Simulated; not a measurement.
## Single-point calculation, with input and output: Al4As4HO (part 1 of 2)

The run: single-point calculation of Al4As4HO (slab, 20 atoms in the cell). Method and program: DFT PBE+D3(BJ), scalar-relativistic, plane waves, PAW, no spin polarisation.

The structure derives from an entry of the Crystallography Open Database. It belongs to a series of runs on one base structure; here: the whole at its places in the relaxed adsorbed structure. Figures and captions count atoms from 1; the log counts them from 0 in places.

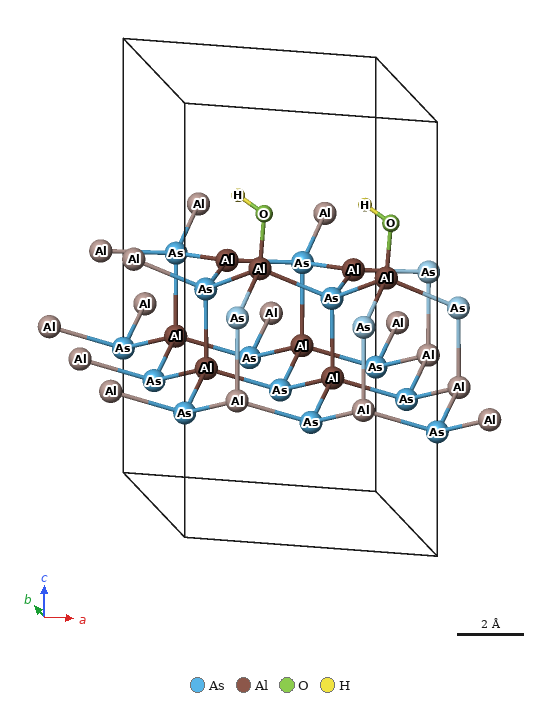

*The structure (ball-and-stick view of the cell of the calculation, with the vacuum cut short, seen slightly off an axis; neighbours outside the cell are drawn fainter). An atom can appear more than once, as a periodic image.*

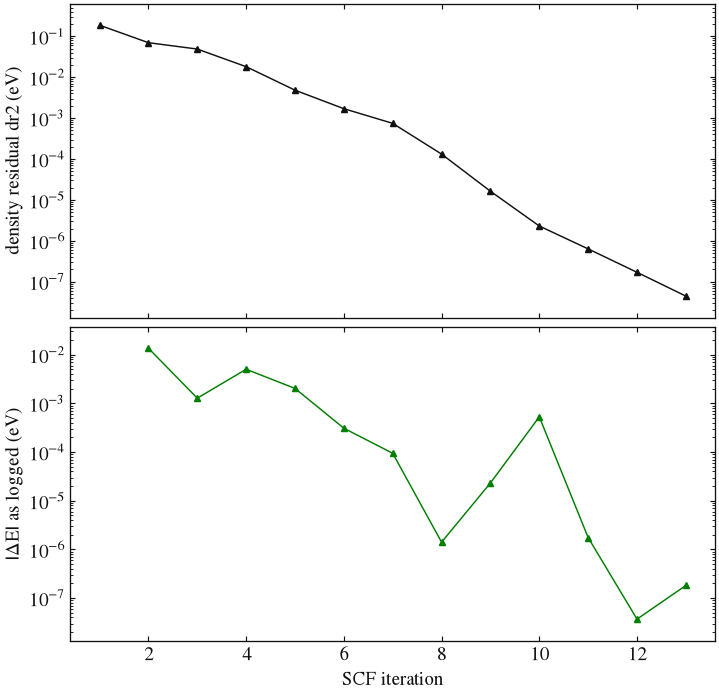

*Convergence of the self-consistent field: density residual dr2 and size of the energy change against the SCF iteration.*

The residual falls at every step.

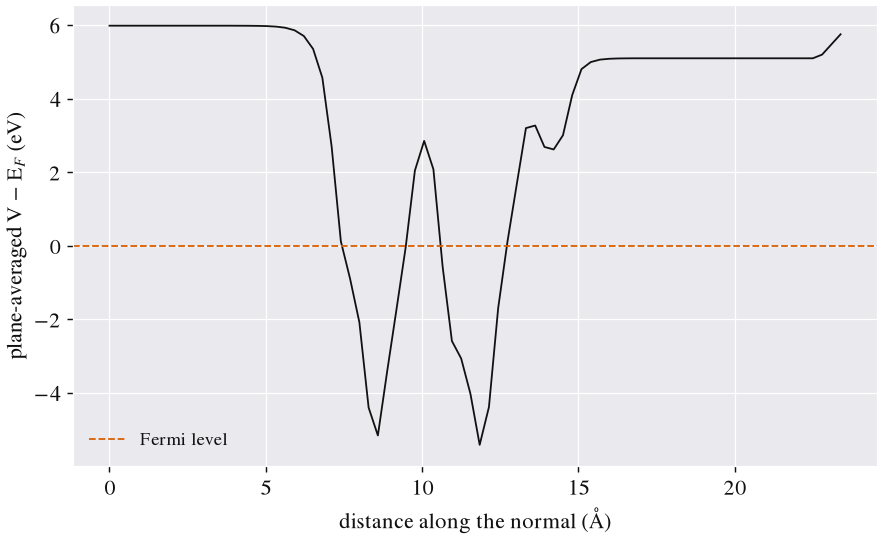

*Plane average of the electrostatic potential energy of an electron across the cell, from the Fermi level.*

The vacuum level lies 5.10 eV above the Fermi level on the upper side and 5.99 eV on the lower.

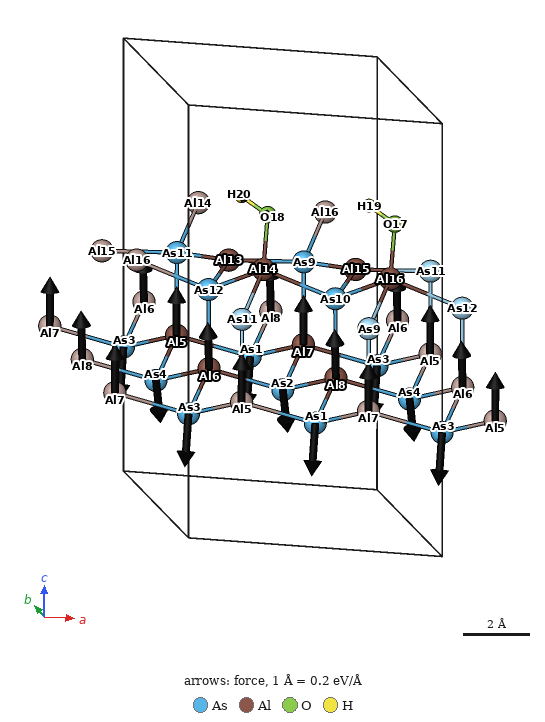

*Forces on the atoms as black arrows (ball-and-stick view of the cell of the calculation, with the vacuum cut short, seen slightly off an axis; neighbours outside the cell are drawn fainter; atoms are numbered from 1 in the order of the input); the smallest are left out.*

The largest act on As1, As3 (0.33 eV/Å); Al8 (0.32 eV/Å); Al5, Al7 (0.31 eV/Å); Al6 (0.30 eV/Å), among others. The geometry is not a stationary point of this energy.

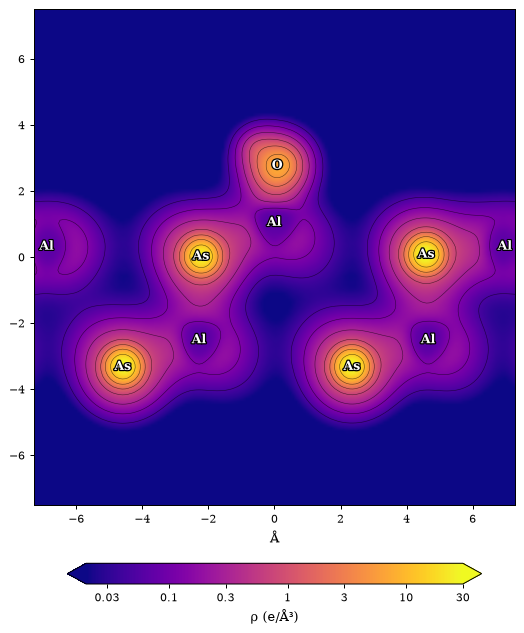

*Valence charge density (pseudo) on the (110) plane of the calculation cell, a cut from vacuum to vacuum.*

Atoms in the plane: As, Al and O. Al–O (1.72 Å): the density is about 0.84 e/Å³ at the midpoint. Al–As (2.40 Å): the density is about 0.52 e/Å³ at the midpoint. Al–As (2.45 Å): the density is about 0.47 e/Å³ at the midpoint. Al–As (2.53 Å): ρ at the midpoint is about 0.41 e/Å³. Al–As (2.58 Å): ρ at the midpoint is about 0.37 e/Å³. The density dies away to nearly zero in the vacuum. The plotted fields are those of the smooth pseudo-waves, so they aren't physical inside the PAW spheres.

The input and output of the run follow.

Input file
```yaml
crystal:
  lattice:
    - [8.0103882425, 0.0, 0.0]
    - [-4.0051941213, 6.9371997122, 0.0]
    - [0.0, 0.0, 23.6811841325]
  atoms:
    - { symbol: As, position: [0.5, 0.0, 0.3378209449] }
    - { symbol: As, position: [0.5, 0.5, 0.3378209449] }
    - { symbol: As, position: [0.0, 0.0, 0.3378209449] }
    - { symbol: As, position: [0.0, 0.5, 0.3378209449] }
    - { symbol: Al, position: [0.1666666667, 0.8333333333, 0.3723444223] }
    - { symbol: Al, position: [0.1666666667, 0.3333333333, 0.3723444223] }
    - { symbol: Al, position: [0.6666666667, 0.8333333333, 0.3723444223] }
    - { symbol: Al, position: [0.6666666667, 0.3333333333, 0.3723444223] }
    - { symbol: As, position: [0.6720151255, 0.8474916967, 0.4813425977] }
    - { symbol: As, position: [0.6605691819, 0.3191907966, 0.4789479426] }
    - { symbol: As, position: [0.1719403116, 0.847714599, 0.4813286741] }
    - { symbol: As, position: [0.1609370354, 0.3195789423, 0.4787925733] }
    - { symbol: Al, position: [0.3279150491, 0.6597828311, 0.4918062326] }
    - { symbol: Al, position: [0.3415929564, 0.1804337478, 0.5223375013] }
    - { symbol: Al, position: [0.8280192429, 0.6594503314, 0.4918532966] }
    - { symbol: Al, position: [0.8420636415, 0.1804779143, 0.5223397154] }
    - { symbol: O, position: [-0.1379817083, 0.1882574488, 0.59493995] }
    - { symbol: O, position: [0.3605781415, 0.1885695694, 0.5949650599] }
    - { symbol: H, position: [-0.2435956849, 0.1742987975, 0.6182023171] }
    - { symbol: H, position: [0.2548150721, 0.1759748242, 0.6179478084] }
basis:
  ecutwfc: 420
kpoints:
  mp_grid: { grid: [2, 2, 1] }
hamiltonian:
  xc: pbe
  dispersion: d3bj
scf:
  occupations: { method: gaussian, width: 0.05 }
output:
  forces: true
  eigenvalues: true
  write_density: true
  volumetric_format: npy
efield:
  axis: 3
  dipole_correction: true
  ramp_width: 0.04
```

Launch command:
```bash
dft run input.yaml --threads 4 --pin off --max-ram 10240MiB --backend cpu --events-out ev --progress --plain --runs-dir out
```

The program's output
```
Engine: dft, x86_64-unknown-linux-gnu
Pseudopotentials: kind: paw
Pseudopotential: As, paw, valence charge 15, recommended cutoff 420 eV (normal), As.paw
Pseudopotential: Al, paw, valence charge 3, recommended cutoff 420 eV (normal), Al.paw
Pseudopotential: O, paw, valence charge 6, recommended cutoff 420 eV (normal), O.paw
Pseudopotential: H, paw, valence charge 1, recommended cutoff 420 eV (normal), H.paw
Functional definition: PBE
  parameter kappa = 0.804
  parameter beta = 0.06672455060314922
  exchange = pbe_x(kappa = kappa, mu = beta*pi^2/3)
  correlation = pbe_c(beta = beta)
Crystal: 20 atoms, lattice volume = 1315.955 Å³
Basis set: ecut = 420 eV, 25825 PW (Γ), exchange–correlation on 108×108×320 points (8 copies of the dense FFT grid, shifted against one another)
Bands: 99, of which v1, the nominal top of the filled ones, is band 79 counted from 1 (78 counted from 0)
Symmetry: 1 space group operations
Space group: P1 (ITA 1), of the structure as read, at distance tolerance 1.1e-4 Å
k-points: 4
Non-local potential: As, projectors of the file, l = 0: 2, l = 1: 2, l = 2: 3, l = 3: 1
Non-local potential: Al, projectors of the file, l = 0: 2, l = 1: 2, l = 2: 1
Non-local potential: O, projectors of the file, l = 0: 2, l = 1: 2, l = 2: 1
Non-local potential: H, projectors of the file, l = 0: 2, l = 1: 1
PAW form: soft (Blöchl's): semilocal exchange-correlation on the pseudo side does not see the compensation charge
PAW one-centre angular grid: As, 590 points (default); XC on 64 Gauss nodes
PAW one-centre angular grid: Al, 110 points (default); XC on 64 Gauss nodes
PAW one-centre angular grid: O, 110 points (default); XC on 64 Gauss nodes
PAW one-centre angular grid: H, 110 points (default); XC on 64 Gauss nodes
Initial density: superposition of atomic densities (neutral atoms: chi_scale 0, normalization atom), corrected by the library's trained network
Initial wavefunctions: pseudopotential atomic-orbital guess
Functional: x = pbe(κ = 0.804, μ = 0.2195149727645171), c = pbe(β = 0.06672455060314922)
```

Timing: a run of the PBE+D3(BJ) single point behind this (20 atoms in its input) took 8.4 s on 4 threads of Arm Neoverse V2, with a peak memory of 2.8 GiB. The host was shared, so the time is rough. The program was a development build.
